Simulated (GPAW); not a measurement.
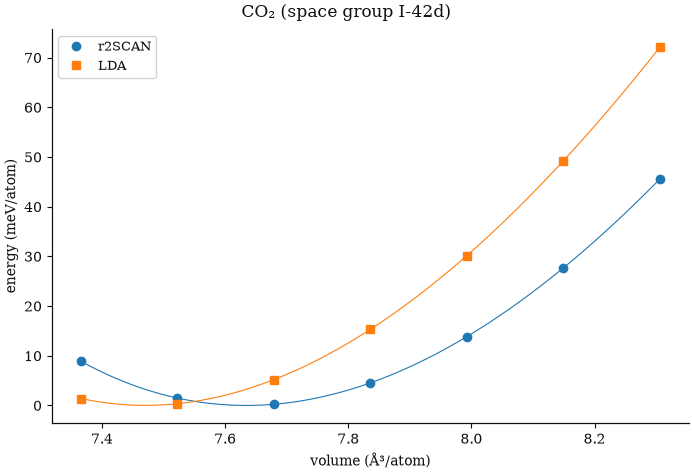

The figure shows the energy against volume, with one curve for each functional, for CO₂ (space group I-42d).

Computed with GPAW 26.7.0: PAW DFT in plane waves, on a grid or in atomic orbitals, no spin polarisation; energies at scaled volumes of the given cell, shape and fractions fixed, counted from the fit's minimum, third-order Birch-Murnaghan fit. All runs: no spin polarisation.

| setting | value |
| --- | --- |
| k mesh | 6×6×6 |
| occupations | Fermi–Dirac |
| smearing width | 0.05 eV |
| potentials | GPAW PAW data sets (gpaw data 1.2.1) |
| wave cutoff | 800 eV |

Tabulate the plotted points.

r2SCAN:
```tsv
volume (Å³/atom)	energy (meV/atom)
7.3655	8.88
7.5222	1.49
7.6789	0.25
7.8356	4.55
7.9924	13.78
8.1491	27.76
8.3058	45.55
```

LDA:
```tsv
volume (Å³/atom)	energy (meV/atom)
7.3655	1.38
7.5222	0.34
7.6789	5.18
7.8356	15.31
7.9924	30.16
8.1491	49.22
8.3058	72.10
```

Caveats: the fit and the printed pressures may not fully agree, or the minimum may lie near the end of the range (r2SCAN); the atomic fractions, and in a volume scan the shape, are frozen while scaling, which makes layered, chain and framework solids too stiff.

Wall time of the runs with 6 atoms in the input: r2SCAN equation of state, 4.5 min on 4 MPI ranks; LDA equation of state, 5.1 min on one thread. They ran on Arm Neoverse V2. The times give a sense of scale, and aren't a controlled comparison. The hosts were shared with other jobs.
